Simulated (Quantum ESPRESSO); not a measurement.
# In (Im-3m) in Quantum ESPRESSO: reference runs

Reference runs on In: the cell as given and a disturbed copy.

All numbers are computed with Quantum ESPRESSO 7.5; they aren't measurements. Logs are shortened: lines on timing, memory, paths and dates and some standing lists are left out, and cuts for length are marked.

### Step 1. The structure

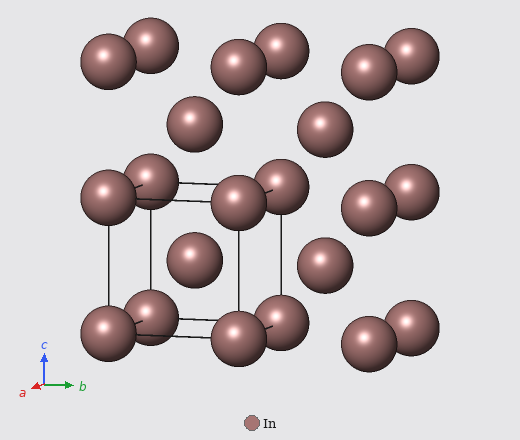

The structure, seen slightly off an axis (indium brown).

This isn't the form of In at room conditions, which is tetragonal.

### Step 2. Single point, PBE

pw.in reads:

```
&CONTROL
  calculation = 'scf'
  prefix = 'pwscf'
  outdir = './tmp'
  pseudo_dir = './pseudo'
  tprnfor = .true.
  tstress = .true.
  disk_io = 'nowf'
/
&SYSTEM
  ibrav = 0
  nat = 1
  ntyp = 1
  ecutwfc = 55
  ecutrho = 440
  nbnd = 12
  occupations = 'smearing'
  smearing = 'fd'
  degauss = 0.00367493
/
&ELECTRONS
  conv_thr = 2d-10
  electron_maxstep = 120
  mixing_beta = 0.5
/
ATOMIC_SPECIES
In   114.8180 In.pbe-dn-rrkjus_psl.0.2.2.UPF
CELL_PARAMETERS angstrom
  -1.8825252400    1.8825252400    1.8825252400
   1.8825252400   -1.8825252400    1.8825252400
   1.8825252400    1.8825252400   -1.8825252400
ATOMIC_POSITIONS crystal
In     0.0000000000    0.0000000000    0.0000000000
K_POINTS automatic
10 10 10 0 0 0
```

Potentials or basis: SSSP 1.3 efficiency PBE.

Launch:

```
> OMP_NUM_THREADS=1 pw.x -in pw.in > pw.out
```

pw.out:

```text
This program is part of the open-source Quantum ESPRESSO suite
     for quantum simulation of materials; please cite
         "P. Giannozzi et al., J. Phys.:Condens. Matter 21 395502 (2009);
         "P. Giannozzi et al., J. Phys.:Condens. Matter 29 465901 (2017);
         "P. Giannozzi et al., J. Chem. Phys. 152 154105 (2020);
     in publications or presentations arising from this work. More details at

     file In.pbe-dn-rrkjus_psl.0.2.2.UPF: wavefunction(s)  5S renormalized
     Message from routine setup:
     using ibrav=0 with symmetry is DISCOURAGED, use correct ibrav instead

     G-vector sticks info
     --------------------
     sticks:   dense  smooth     PW     G-vecs:    dense   smooth      PW
     Sum        1255     627    229                28075    10005    2171

     Using Slab Decomposition

     bravais-lattice index     =            0
     lattice parameter (alat)  =       6.1617  a.u.
     unit-cell volume          =     180.0856 (a.u.)^3
     number of atoms/cell      =            1
     number of atomic types    =            1
     number of electrons       =        13.00
     number of Kohn-Sham states=           12
     kinetic-energy cutoff     =      55.0000  Ry
     charge density cutoff     =     440.0000  Ry
     scf convergence threshold =      2.0E-10
     mixing beta               =       0.5000
     number of iterations used =            8  plain     mixing
     Exchange-correlation= PBE
                           (   1   4   3   4   0   0   0)

     celldm(1)=   6.161696  celldm(2)=   0.000000  celldm(3)=   0.000000
     celldm(4)=   0.000000  celldm(5)=   0.000000  celldm(6)=   0.000000

     crystal axes: (cart. coord. in units of alat)
               a(1) = (  -0.577350   0.577350   0.577350 )
               a(2) = (   0.577350  -0.577350   0.577350 )
               a(3) = (   0.577350   0.577350  -0.577350 )

     reciprocal axes: (cart. coord. in units 2 pi/alat)
               b(1) = ( -0.000000  0.866025  0.866025 )
               b(2) = (  0.866025 -0.000000  0.866025 )
               b(3) = (  0.866025  0.866025  0.000000 )

     PseudoPot. # 1 for In read from file:
     In.pbe-dn-rrkjus_psl.0.2.2.UPF
     Pseudo is Ultrasoft + core correction, Zval = 13.0
     Generated using "atomic" code by A. Dal Corso  v.5.0.99 svn rev. 10869
     Using radial grid of 1241 points,  6 beta functions with:
                l(1) =   0
                l(2) =   0
                l(3) =   1
                l(4) =   1
                l(5) =   2
                l(6) =   2
     Q(r) pseudized with 0 coefficients

     atomic species   valence    mass     pseudopotential
     In               13.00   114.81800     In( 1.00)

     48 Sym. Ops., with inversion, found

   Cartesian axes

     site n.     atom                  positions (alat units)
         1        In     tau(   1) = (   0.0000000   0.0000000   0.0000000  )

     number of k points=    47  Fermi-Dirac smearing, width (Ry)=  0.0037
                       cart. coord. in units 2pi/alat
        k(    1) = (   0.0000000   0.0000000   0.0000000), wk =   0.0020000
        k(    2) = (   0.0866025   0.0866025   0.0000000), wk =   0.0240000
        k(    3) = (   0.1732051   0.1732051   0.0000000), wk =   0.0240000
        k(    4) = (   0.2598076   0.2598076   0.0000000), wk =   0.0240000
        k(    5) = (   0.3464102   0.3464102   0.0000000), wk =   0.0240000
        k(    6) = (  -0.4330127  -0.4330127   0.0000000), wk =   0.0120000
[... 39 lines left out ...]
        k(   46) = (  -0.8660254  -0.0866025  -0.0866025), wk =   0.0240000
        k(   47) = (  -0.8660254  -0.8660254  -0.8660254), wk =   0.0020000

     Dense  grid:    28075 G-vectors     FFT dimensions: (  45,  45,  45)

     Smooth grid:    10005 G-vectors     FFT dimensions: (  30,  30,  30)

     Initial potential from superposition of free atoms

     starting charge      12.9963, renormalised to      13.0000
     Starting wfcs are    9 randomized atomic wfcs +    3 random wfcs

     Self-consistent Calculation

     iteration #  1     ecut=    55.00 Ry     beta= 0.50
     Davidson diagonalization with overlap
     ethr =  1.00E-02,  avg # of iterations =  5.4

     Threshold (ethr) on eigenvalues was too large:
     Diagonalizing with lowered threshold

     Davidson diagonalization with overlap
     ethr =  4.50E-05,  avg # of iterations =  6.4

     total energy              =    -144.84074828 Ry
     estimated scf accuracy    <       0.00591795 Ry

     iteration #  2     ecut=    55.00 Ry     beta= 0.50
     Davidson diagonalization with overlap
     ethr =  4.55E-05,  avg # of iterations =  1.7

     total energy              =    -144.84157110 Ry
     estimated scf accuracy    <       0.00035390 Ry

     iteration #  3     ecut=    55.00 Ry     beta= 0.50
     Davidson diagonalization with overlap
     ethr =  2.72E-06,  avg # of iterations =  4.6

     total energy              =    -144.84167494 Ry
     estimated scf accuracy    <       0.00008550 Ry

     iteration #  4     ecut=    55.00 Ry     beta= 0.50
     Davidson diagonalization with overlap
     ethr =  6.58E-07,  avg # of iterations =  2.0

     total energy              =    -144.84167770 Ry
     estimated scf accuracy    <       0.00002879 Ry

     iteration #  5     ecut=    55.00 Ry     beta= 0.50
     Davidson diagonalization with overlap
     ethr =  2.21E-07,  avg # of iterations =  1.9
[... 22 lines left out ...]
     total energy              =    -144.84168385 Ry
     estimated scf accuracy    <       0.00000012 Ry

     iteration #  9     ecut=    55.00 Ry     beta= 0.50
     Davidson diagonalization with overlap
     ethr =  3.76E-10,  avg # of iterations =  2.0

     total energy              =    -144.84168386 Ry
     estimated scf accuracy    <          4.0E-09 Ry

     iteration # 10     ecut=    55.00 Ry     beta= 0.50
     Davidson diagonalization with overlap
     ethr =  3.06E-11,  avg # of iterations =  4.0

     total energy              =    -144.84168387 Ry
     estimated scf accuracy    <          5.5E-10 Ry

     iteration # 11     ecut=    55.00 Ry     beta= 0.50
     Davidson diagonalization with overlap
     ethr =  4.26E-12,  avg # of iterations =  1.7

     End of self-consistent calculation

          k = 0.0000 0.0000 0.0000 (  1253 PWs)   bands (ev):

    -4.9019  -4.9019  -4.9019  -4.6386  -4.6386   0.3668  20.6568  20.6568
    20.6568  23.0042  23.0042  24.6511

          k = 0.0866 0.0866 0.0000 (  1242 PWs)   bands (ev):

    -4.9120  -4.8927  -4.8628  -4.6492  -4.6390   0.5950  18.5991  19.6833
    20.1477  21.8088  22.1429  22.8076

          k = 0.1732 0.1732 0.0000 (  1254 PWs)   bands (ev):

    -4.9385  -4.8795  -4.7589  -4.6699  -4.6399   1.2877  15.1410  18.1129
    19.0206  20.9040  21.1104  23.3020

          k = 0.2598 0.2598 0.0000 (  1244 PWs)   bands (ev):

    -4.9711  -4.8911  -4.6739  -4.6406  -4.6267   2.4570  11.8240  16.7873
    17.9908  20.2749  20.3632  24.4321

          k = 0.3464 0.3464 0.0000 (  1246 PWs)   bands (ev):

    -4.9973  -4.9214  -4.6605  -4.6408  -4.5167   4.0967   8.8631  15.9264
    17.3230  19.9140  19.9200  25.9344

          k =-0.4330-0.4330 0.0000 (  1248 PWs)   bands (ev):

    -5.0073  -4.9363  -4.6528  -4.6409  -4.4739   5.8508   6.6648  15.6286
    17.0941  19.7735  19.7979  27.0116

          k = 0.1732 0.0866 0.0866 (  1245 PWs)   bands (ev):

    -4.9182  -4.8925  -4.7915  -4.6658  -4.6399   1.0558  16.6005  17.5539
    18.9805  21.8546  21.9060  23.2170

          k = 0.2598 0.1732 0.0866 (  1243 PWs)   bands (ev):

    -4.9438  -4.8820  -4.6882  -4.6786  -4.6404   1.9881  13.5226  15.8765
    17.8100  21.1224  22.3700  23.2780

          k = 0.3464 0.2598 0.0866 (  1249 PWs)   bands (ev):

    -4.9721  -4.8938  -4.6740  -4.6469  -4.5727   3.3946  10.4350  14.8512
    16.9413  20.5547  22.1946  24.1197

          k = 0.4330 0.3464 0.0866 (  1240 PWs)   bands (ev):

    -4.9894  -4.9134  -4.6581  -4.6492  -4.5041   5.2317   7.7329  14.3249
    16.4882  20.2721  21.9372  25.5944

          k = 0.3464 0.1732 0.1732 (  1240 PWs)   bands (ev):

    -4.9512  -4.8677  -4.6850  -4.6639  -4.6017   3.1593  11.8942  13.1837
    16.8572  21.9770  22.0205  25.3699

          k = 0.4330 0.2598 0.1732 (  1239 PWs)   bands (ev):
[... 39 lines left out ...]
          k = 0.3464 0.2598 0.2598 (  1240 PWs)   bands (ev):

    -4.9453  -4.8818  -4.6560  -4.6515  -4.6018   4.3228  10.6443  12.1105
    13.9674  24.9068  25.0114  26.5607

          k = 0.4330 0.3464 0.2598 (  1231 PWs)   bands (ev):

    -4.9481  -4.8413  -4.6611  -4.6465  -4.6115   6.0668   8.6169  11.1084
    13.4947  24.6778  26.4750  26.7671

          k = 0.0000-0.0866 0.2598 (  1242 PWs)   bands (ev):

    -4.8988  -4.8586  -4.7659  -4.7024  -4.6406   1.5180  15.2946  17.1072
    17.8927  20.1337  22.3957  22.7807

          k = 0.5196 0.3464 0.3464 (  1232 PWs)   bands (ev):

    -4.9393  -4.7463  -4.7463  -4.6347  -4.6347   7.1303   9.0308   9.0308
    13.2378  26.2906  26.2906  26.5969

          k =-0.0000-0.1732 0.3464 (  1247 PWs)   bands (ev):

    -4.9291  -4.8670  -4.7068  -4.6527  -4.6325   2.6867  12.0249  15.8568
    17.0218  20.6650  21.6105  22.5138

          k = 0.0866-0.0866 0.3464 (  1242 PWs)   bands (ev):

    -4.8935  -4.8375  -4.7272  -4.6904  -4.6513   2.4499  13.5635  14.5752
    17.6932  19.4708  21.7732  24.6338

          k = 0.0000-0.2598 0.4330 (  1244 PWs)   bands (ev):

    -4.9537  -4.8997  -4.6883  -4.6619  -4.5211   4.3213   9.0854  15.0470
    16.4396  20.9548  21.1151  23.1683

          k = 0.0866-0.1732 0.4330 (  1241 PWs)   bands (ev):

    -4.9109  -4.8511  -4.7132  -4.6852  -4.5736   3.8503  10.8267  13.2887
    17.2517  19.9739  21.4091  24.7029

          k =-0.8660-0.3464-0.3464 (  1244 PWs)   bands (ev):

    -4.9630  -4.9157  -4.6786  -4.6654  -4.4778   6.0424   6.9245  14.7667
    16.2398  20.9494  20.9604  24.6806

          k =-0.7794-0.2598-0.3464 (  1247 PWs)   bands (ev):

    -4.9252  -4.8721  -4.7194  -4.6682  -4.5080   5.6635   8.1929  12.7541
    16.8877  20.3475  22.1995  23.9600

          k =-0.6928-0.1732-0.3464 (  1236 PWs)   bands (ev):

    -4.9082  -4.8368  -4.7424  -4.6590  -4.5445   5.4450   9.7407  10.8498
    17.6532  20.1039  21.1138  23.9491

          k =-0.6928-0.2598-0.2598 (  1238 PWs)   bands (ev):

    -4.9082  -4.8272  -4.7709  -4.6233  -4.5448   6.9508   8.2072  10.2162
    17.6910  20.4872  21.8928  21.9853

          k = 0.3464 0.3464 0.3464 (  1238 PWs)   bands (ev):

    -4.8835  -4.8835  -4.6613  -4.6421  -4.6421   5.8664   9.7062  11.4467
    11.4467  28.0197  28.1122  28.1123

          k = 0.4330 0.4330 0.3464 (  1238 PWs)   bands (ev):

    -4.8823  -4.8208  -4.7223  -4.6398  -4.6386   7.1383   8.7911  10.4426
    11.2225  28.1629  28.2606  29.1452

          k = 0.0000 0.0000 0.3464 (  1232 PWs)   bands (ev):

    -4.8093  -4.8093  -4.7676  -4.7600  -4.6664   2.2127  15.6049  15.6186
    15.6186  18.0563  24.3853  24.3853

          k =-0.0000-0.0866 0.4330 (  1242 PWs)   bands (ev):

    -4.8289  -4.8177  -4.7508  -4.7012  -4.6467   3.3757  12.5948  14.3975
    15.5289  17.9974  24.0347  24.4585

          k = 0.0000-0.1732 0.5196 (  1235 PWs)   bands (ev):

    -4.8747  -4.8370  -4.7613  -4.6835  -4.5327   4.9919   9.7370  13.6099
    15.1695  19.1853  23.2636  23.5094

          k = 0.0866-0.0866 0.5196 (  1238 PWs)   bands (ev):

    -4.8638  -4.8080  -4.7616  -4.6816  -4.5733   4.7576  11.3144  12.2403
    15.7934  17.6352  23.0885  23.7725

          k =-0.8660-0.2598-0.2598 (  1238 PWs)   bands (ev):

    -4.8924  -4.8445  -4.7737  -4.6686  -4.4879   6.6289   7.6751  13.3378
    15.0195  20.5781  21.5126  23.3281

          k =-0.7794-0.1732-0.2598 (  1237 PWs)   bands (ev):

    -4.8854  -4.8244  -4.7942  -4.6306  -4.5170   6.5189   9.0715  11.4297
    15.9095  18.6613  20.8076  23.3175

          k =-0.6928-0.1732-0.1732 (  1238 PWs)   bands (ev):

    -4.8674  -4.8674  -4.7939  -4.5542  -4.5542   7.6992   9.3534   9.3534
    16.7929  18.9750  18.9750  23.1406

          k =-0.0000-0.0000 0.5196 (  1232 PWs)   bands (ev):

    -4.8724  -4.7841  -4.6916  -4.6916  -4.6479   4.5214  13.1805  13.1805
    13.5761  16.3381  23.0825  26.9621

          k = 0.0000-0.0866 0.6062 (  1243 PWs)   bands (ev):

    -4.9154  -4.8538  -4.6876  -4.6336  -4.5467   6.1002  10.7476  12.3924
    13.8829  16.5442  20.4358  26.3268

          k =-0.8660-0.1732-0.1732 (  1244 PWs)   bands (ev):

    -4.9275  -4.8850  -4.6925  -4.6112  -4.5005   7.6342   8.8330  12.1197
    13.9325  17.7076  18.6010  26.1302

          k =-0.7794-0.0866-0.1732 (  1242 PWs)   bands (ev):

    -4.9395  -4.9144  -4.6631  -4.5645  -4.5212   7.7651  10.0697  10.7326
    14.3734  16.5519  18.0994  26.2661

          k = 0.0000 0.0000 0.6928 (  1244 PWs)   bands (ev):

    -4.9659  -4.9336  -4.5688  -4.5688  -4.5514   7.6169  11.5995  11.5995
    12.3455  15.3407  17.8606  28.7780

          k =-0.8660-0.0866-0.0866 (  1248 PWs)   bands (ev):

    -4.9800  -4.9706  -4.5647  -4.5425  -4.5107   9.0621  10.2070  11.3247
    12.6570  15.6519  16.1965  28.9205

          k =-0.8660-0.8660-0.8660 (  1264 PWs)   bands (ev):

    -5.0023  -5.0023  -4.5146  -4.5146  -4.5146  10.6622  11.0488  11.0488
    11.0488  15.0151  15.0151  30.1071

     the Fermi energy is     9.7119 ev

!    total energy              =    -144.84168387 Ry
     estimated scf accuracy    <          1.6E-10 Ry
     smearing contrib. (-TS)   =      -0.00040599 Ry
     internal energy E=F+TS    =    -144.84127788 Ry

     The total energy is F=E-TS. E is the sum of the following terms:
     one-electron contribution =     -44.85750879 Ry
     hartree contribution      =      34.08551402 Ry
     xc contribution           =     -47.62685652 Ry
     ewald contribution        =     -86.44242659 Ry

     convergence has been achieved in  11 iterations

     Forces acting on atoms (cartesian axes, Ry/au):

     atom    1 type  1   force =     0.00000000    0.00000000    0.00000000

     Total force =     0.000000     Total SCF correction =     0.000000

     Computing stress (Cartesian axis) and pressure

          total   stress  (Ry/bohr**3)                   (kbar)     P=       14.55
   0.00009893   0.00000000   0.00000000           14.55        0.00        0.00
   0.00000000   0.00009893   0.00000000            0.00       14.55        0.00
   0.00000000   0.00000000   0.00009893            0.00        0.00       14.55

=------------------------------------------------------------------------------=
   JOB DONE.
=------------------------------------------------------------------------------=
```

It took 15 s on 1 thread of Arm Neoverse V2, shared host; peak memory 0.13 GiB.

What came out:

```
Free energy            : -1970.6715 eV
Pressure               : 1.5 GPa
Band gap on the k mesh : none (metal or under the smearing width)
```

Levels at points of the mesh, in eV from the Fermi level:
| k point | band 3 | band 4 | band 5 | band 6 | band 7 | band 8 | band 9 | band 10 |
| --- | --- | --- | --- | --- | --- | --- | --- | --- |
| (0.00, 0.00, 0.00) | -14.61 | -14.35 | -14.35 | -9.35 | 10.94 | 10.94 | 10.94 | 13.29 |
| (0.00, 0.00, -0.50) | -14.36 | -14.35 | -14.19 | -3.86 | -3.05 | 5.92 | 7.38 | 10.06 |
| (-0.50, -0.50, -0.50) | -14.23 | -14.23 | -14.23 | 0.95 | 1.34 | 1.34 | 1.34 | 5.30 |

### Step 3. Single point, PBE (cell strained at random at fixed volume)

Edit pw.in of step 2 so:

```diff
@@ -28,7 +28,7 @@
 CELL_PARAMETERS angstrom
-  -1.8825252400    1.8825252400    1.8825252400
-   1.8825252400   -1.8825252400    1.8825252400
-   1.8825252400    1.8825252400   -1.8825252400
+  -1.8697510000    1.8571300000    1.9138710000
+   1.8335350000   -1.9128010000    1.9333270000
+   1.8585180000    1.9015680000   -1.9695420000
 ATOMIC_POSITIONS crystal
-In     0.0000000000    0.0000000000    0.0000000000
+In    -0.0001030000   -0.0021710000    0.0014700000
 K_POINTS automatic
```

Potentials or basis: SSSP 1.3 efficiency PBE.

Launch:

```
> OMP_NUM_THREADS=1 pw.x -in pw.in > pw.out
```

It took 1.9 min on 1 thread of Arm Neoverse V2, shared host; peak memory 0.24 GiB.

It converged, with:

| Quantity | Value |
| --- | --- |
| Free energy | -1970.6690 eV |
| Pressure | 1.5 GPa |
| Band gap on the k mesh | none (metal or under the smearing width) |

Stress tensor (GPa, compression positive):
```
 1.95 -0.06  0.35
-0.06  1.34  0.68
 0.35  0.68  1.20
```

Levels at points of the mesh, in eV from the Fermi level:
```csv
k point,band 3,band 4,band 5,band 6,band 7,band 8,band 9,band 10
"(0.00, 0.00, 0.00)",-14.59,-14.38,-14.36,-9.36,10.36,10.91,11.33,13.03
"(0.00, 0.00, -0.50)",-14.37,-14.36,-14.19,-3.66,-2.97,5.57,6.98,9.59
"(0.00, -0.50, 0.00)",-14.40,-14.36,-14.19,-3.72,-3.01,5.76,7.37,9.75
"(0.00, -0.50, -0.50)",-14.39,-14.36,-14.22,-4.26,-3.20,6.36,7.88,10.27
"(-0.50, 0.00, 0.00)",-14.41,-14.38,-14.19,-3.77,-3.04,5.97,7.64,10.09
"(-0.50, 0.00, -0.50)",-14.39,-14.35,-14.21,-4.04,-3.12,5.99,7.57,9.82
"(-0.50, -0.50, 0.00)",-14.37,-14.35,-14.20,-3.77,-3.01,5.50,7.20,9.24
"(-0.50, -0.50, -0.50)",-14.27,-14.24,-14.21,0.87,0.89,1.39,1.74,5.14
```
